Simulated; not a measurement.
## Geometry relaxation of CoO (part 1 of 3)

System: CoO (slab, 8 atoms in the cell).
Method: DFT PBE, scalar-relativistic, plane waves, PAW, spin-polarised.

The structure derives from a Materials Project entry. The input holds or restrains some coordinates. It belongs to a series of runs on one base structure; here: clean slab, lower half held. Figures and captions count atoms from 1; the log counts them from 0 in places.

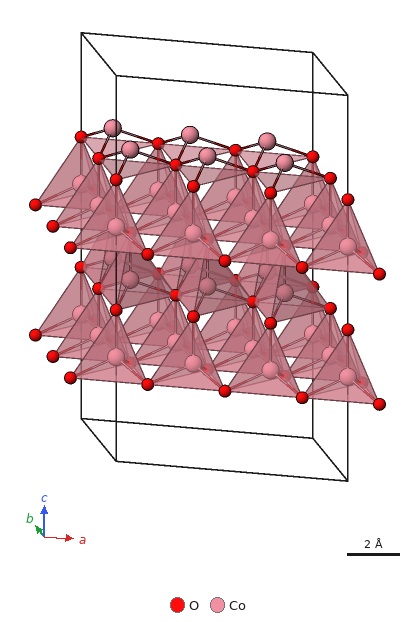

*The structure as given in the input (polyhedral view of the 3 × 2 repeat of the cell, with the vacuum cut short, seen slightly off an axis; polyhedra are completed across the faces of the cell). An atom can appear more than once, as a periodic image.*

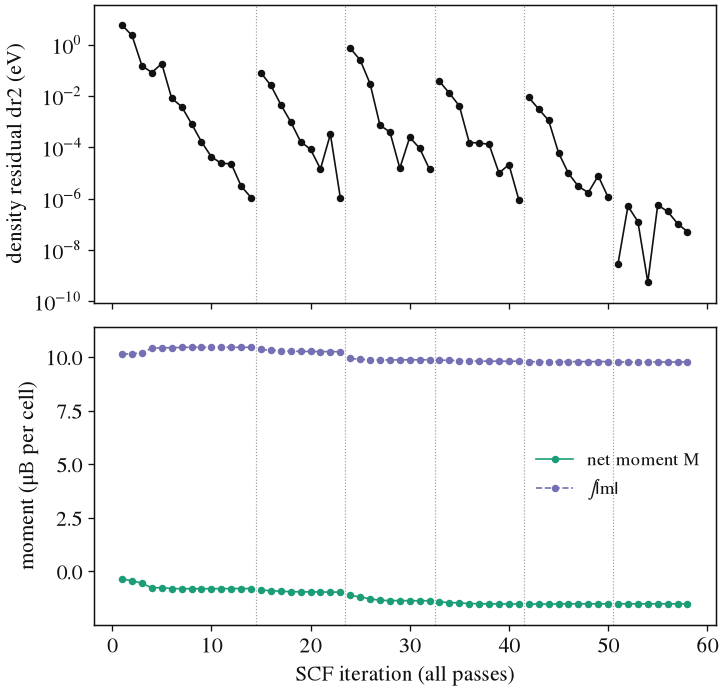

*Convergence of the self-consistent field: density residual dr2 and magnetic moment against the SCF iteration. The dotted lines part the SCF passes of the relaxation: geometry steps, rejected trials and re-solves on a re-selected basis.*

The 6 passes take 8 to 14 iterations each, 58 in all. The net moment goes from −0.4 to −1.5 μB per cell.

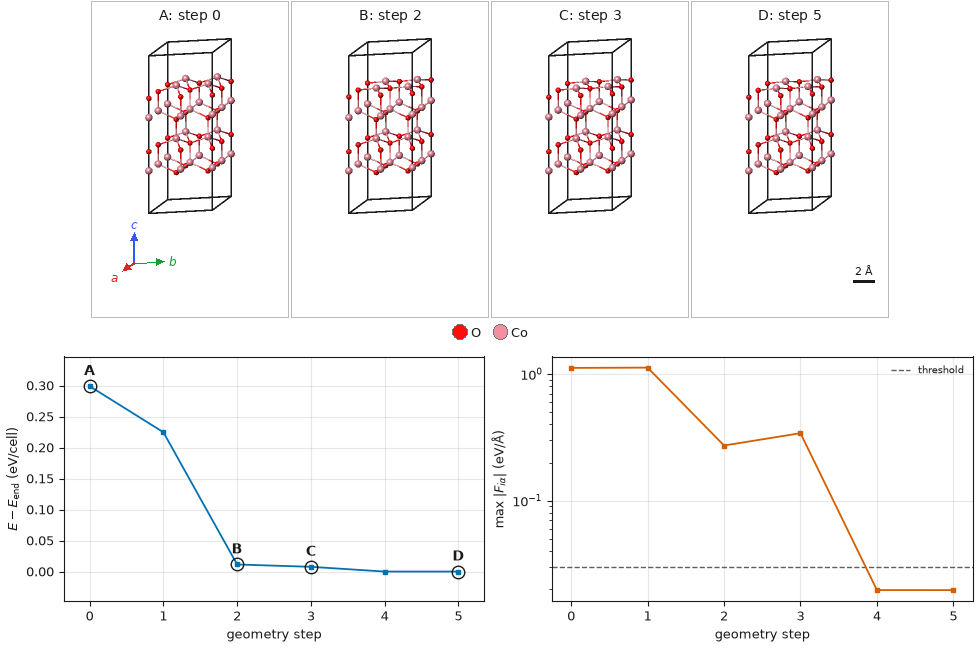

*Frames of the restrained relaxation (ball-and-stick view of the 2 × 2 repeat of the cell, with the vacuum cut short, seen slightly off an axis) above the curves, on which the letters mark them (the first geometry is step 0 here and step 1 in the log).*

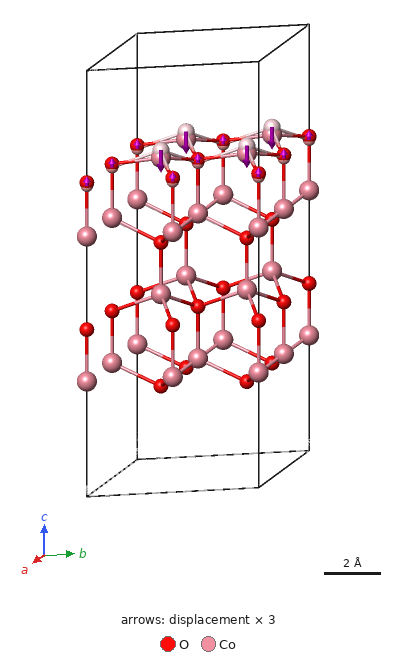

*Start (faint) and end (solid) with the displacements as pink arrows, magnified 3 times (ball-and-stick view of the 2 × 2 repeat of the cell, with the vacuum cut short, seen slightly off an axis).*

Over 5 geometry steps the energy falls by 0.299 eV per cell of the calculation. Largest force component left free by the constraints: 1.1 eV/Å at the start, 0.02 eV/Å at the end. The largest move is that of Co8, 0.27 Å. By element the largest moves are Co 0.27 Å, O 0.12 Å. The cell stays as it was. Distances before and after: O7–Co8 1.971 → 1.861 Å, Co6–O7 1.908 → 1.982 Å, O5–Co6 1.971 → 1.990 Å, Co4–O5 1.908 → 1.902 Å. Among the angles that change: Co6–O7–Co8 111.9° → 100.7°, Co8–O7–Co8 106.9° → 116.7°, O7–Co8–O7 106.9° → 116.7°. (Atoms are counted from 1 in the order of the input.)

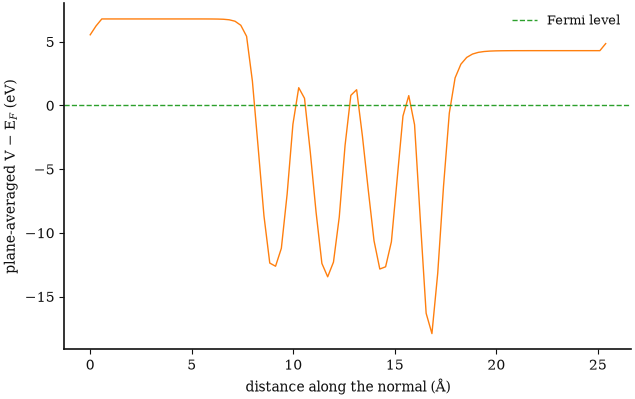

*Plane average of the electrostatic potential energy of an electron across the cell, from the Fermi level.*

The vacuum level lies 4.30 eV above the Fermi level on the upper side and 6.79 eV on the lower.

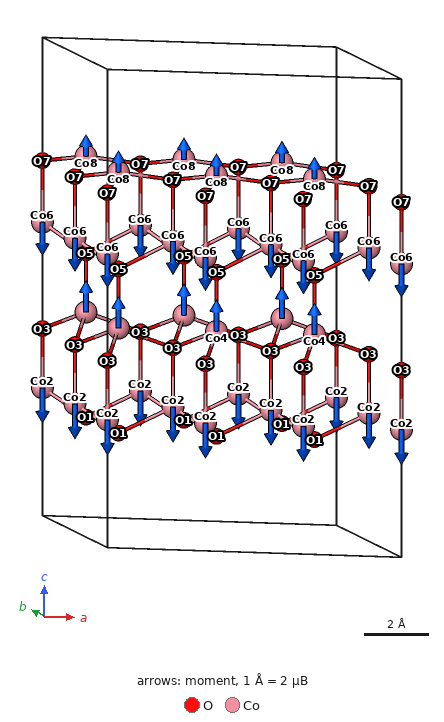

*Magnetic moments of the sites as blue arrows (ball-and-stick view of the 3 × 2 repeat of the cell, with the vacuum cut short, seen slightly off an axis; atoms are numbered from 1 in the order of the input); small moments hardly show. The run is collinear, so the axis drawn is arbitrary.*

Site moments: Co2 (−2.31 μB); Co6 (−2.18 μB); Co4 (2.06 μB); Co8 (1.43 μB); O1 (−0.42 μB); O5 (−0.17 μB); O3 (0.13 μB), among others. They are counted near the atoms and needn't add up to the moment of the cell.

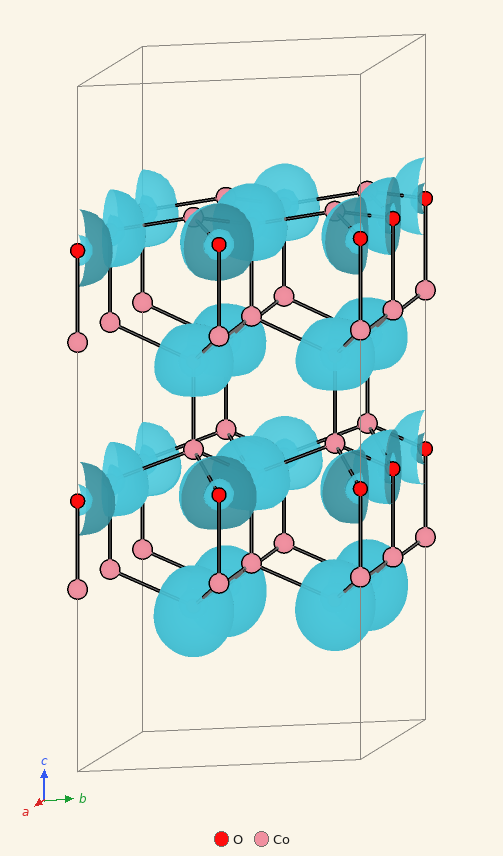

*Isosurface of the electron localisation function at 0.65 (cyan), seen slightly off an axis. Core shells and regions of very low density are left out. Sticks mark near contacts.*

Along the contacts the grid gives the following. Co–O (1.86 Å): the ELF is about 0.20 at the midpoint; a polar contact without a shared pair, in a metal. Co–O (1.90 Å): the ELF is about 0.20 at the midpoint (a polar contact without a shared pair, in a metal). The plotted fields are those of the smooth pseudo-waves, so they aren't physical inside the PAW spheres.

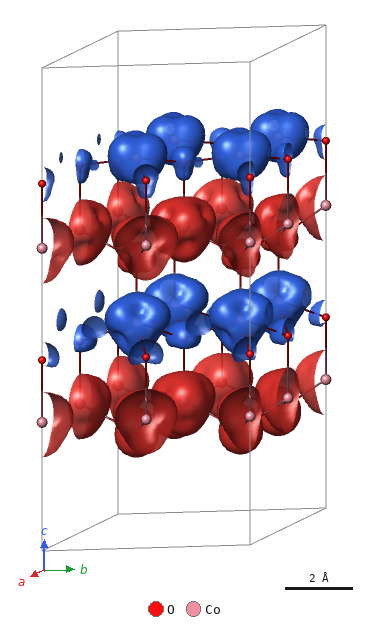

*Isosurfaces of the spin density at +0.08 (blue) and −0.08 e/Å³ (red), seen slightly off an axis. Sticks mark near contacts.*

The largest spin moments sit on Co: +2.1 μB, +1.4 μB, −2.2 μB and −2.3 μB in one cell of 8 atoms: ferrimagnetic. The cell of the calculation (8 atoms) carries 1.5 μB net.

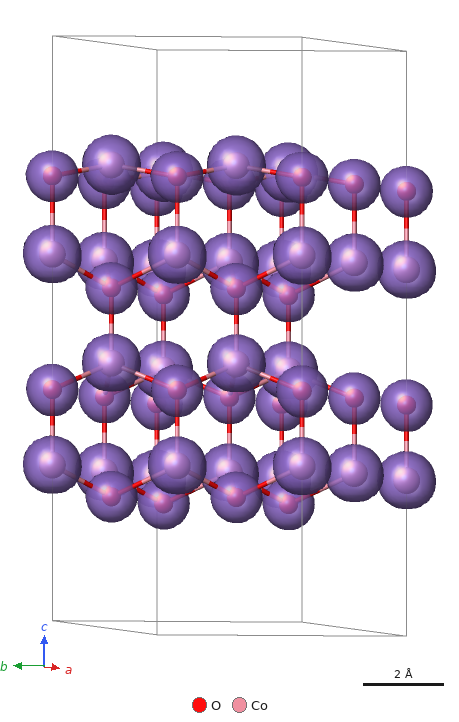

*Isosurface of the valence charge density (pseudo) at 1.5 e/Å³ (purple), seen at an oblique angle. Sticks mark near contacts.*

At this value the density breaks into separate islands; it holds about 75 % of the electrons treated as valence (semicore included). It is pinched off along the Co–O (1.86 Å), Co–O (1.90 Å) and Co–O (1.97 Å) contacts. On the grid the lowest density along these lines, outside the cores, is 0.83 e/Å³ (Co–O, 1.86 Å), 0.75 e/Å³ (Co–O, 1.90 Å) and 0.63 e/Å³ (Co–O, 1.97 Å).

The input that produced these results follows, with the program's output.

## Input file
```yaml
crystal:
  lattice:
    - [3.1673863576, 0.0, 0.0]
    - [-1.5836931788, 2.7430370493, 0.0]
    - [0.0, 0.0, 25.6692911489]
  atoms:
    - { symbol: O, position: [0.3333333333, 0.6666666667, 0.3311349718], spin: -0.17 }
    - { symbol: Co, position: [0.0, 0.0, 0.3598283209], spin: -2.32 }
    - { symbol: O, position: [0.0, 0.0, 0.4341471607], spin: 0.17 }
    - { symbol: Co, position: [0.3333333333, 0.6666666667, 0.4628405597], spin: 2.32 }
    - { symbol: O, position: [0.3333333333, 0.6666666667, 0.5371594403], spin: -0.17 }
    - { symbol: Co, position: [0.0, 0.0, 0.5658527895], spin: -2.32 }
    - { symbol: O, position: [0.0, 0.0, 0.6401716293], spin: 0.17 }
    - { symbol: Co, position: [0.3333333333, 0.6666666667, 0.6688650282], spin: 2.32 }
basis:
  ecutwfc: 420
kpoints:
  mp_grid: { grid: [9, 9, 1] }
hamiltonian:
  xc: pbe
scf:
  occupations: { method: gaussian, width: 0.05 }
output:
  forces: true
  eigenvalues: true
  populations: true
  write_density: true
  write_potential: true
  elf: true
  volumetric_format: npy
magnetization:
  spin_polarized: true
relax:
  adjacent_minimum: "off"
  f_tol: 0.03
  max_steps: 70
  constraints: [{ sites: [0, 1, 2, 3] }]
efield:
  axis: 3
  dipole_correction: true
  ramp_width: 0.04
```

Launch command:
```bash
dft run input.yaml --threads 2 --pin off --max-ram 5120MiB --backend cpu --events-out ev --progress --plain --runs-dir out
```

## Log
```
Engine: dft, aarch64-unknown-linux-gnu
Pseudopotentials: kind: paw
Pseudopotential: O, paw, valence charge 6, recommended cutoff 420 eV (normal), O.paw
Pseudopotential: Co, paw, valence charge 17, recommended cutoff 420 eV (normal), Co.paw
Functional definition: PBE
  parameter kappa = 0.804
  parameter beta = 0.06672455060314922
  exchange = pbe_x(kappa = kappa, mu = beta*pi^2/3)
  correlation = pbe_c(beta = beta)
Crystal: 8 atoms, lattice volume = 223.021 Å³
Basis set: ecut = 420 eV, 4321 PW (Γ), exchange–correlation on 48×48×360 points (8 copies of the dense FFT grid, shifted against one another)
Bands: 62, of which v1, the nominal top of the filled ones, is band 46 counted from 1 (45 counted from 0)
Symmetry: 6 space group operations
k-points: 12 of 81 (time reversal used)
Non-local potential: O, projectors of the file, l = 0: 2, l = 1: 2, l = 2: 1
Non-local potential: Co, projectors of the file, l = 0: 3, l = 1: 2, l = 2: 3, l = 3: 1
PAW form: soft (Blöchl's): semilocal exchange-correlation on the pseudo side does not see the compensation charge
PAW one-centre angular grid: O, 110 points (default); XC on 64 Gauss nodes
PAW one-centre angular grid: Co, 590 points (default); XC on 64 Gauss nodes
Initial density: superposition of atomic densities (neutral atoms: chi_scale 0, normalization atom)
Starting moments: Σ|m| = 9.96 μB on 8 of 8 sites
Initial wavefunctions: pseudopotential atomic-orbital guess
Functional: x = pbe(κ = 0.804, μ = 0.2195149727645171), c = pbe(β = 0.06672455060314922)
```

Cost: a run of the PBE relaxation behind this (8 atoms in its input) took 4.7 min on 2 threads of Intel Xeon at 2.5 GHz (Skylake/Cascade Lake), with a peak memory of 0.71 GiB. The host was shared, and the program was a development build.
